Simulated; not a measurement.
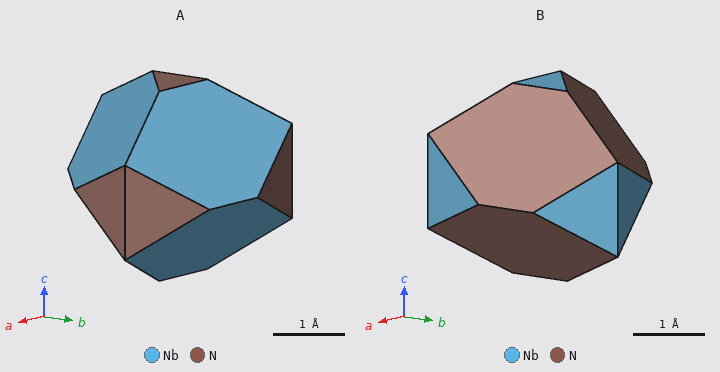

Computed Voronoi cells of the 2 sites of this structure, drawn to one scale and in one orientation; each face has the colour of the neighbour behind it.

NbN, space group P-6m2 (No. 187), a = 2.953 Å, b = 2.953 Å, c = 2.876 Å, α = 90.00°, β = 90.00°, γ = 120.00°

| site | Wyckoff | x | y | z |
| --- | --- | --- | --- | --- |
| Nb | 1b | 0.0000 | 0.0000 | 0.5000 |
| N | 1e | 0.6667 | 0.3333 | 0.0000 |

Source: the geometry relaxed with DFT r2SCAN, scalar-relativistic, plane waves, PAW.

Which cell belongs to which site?

Answer. A is N (14 faces above 1 % of the solid angle, 10.9 Å³, mostly facing Nb); B is Nb (14 faces above 1 % of the solid angle, 10.9 Å³, mostly facing N).

Time and hardware: the r2SCAN cell relaxation behind this (2 atoms in its input) took 53 s of wall time on one thread of Intel Xeon Platinum 8488C (Sapphire Rapids). The host was shared with other jobs. The program was a development build.
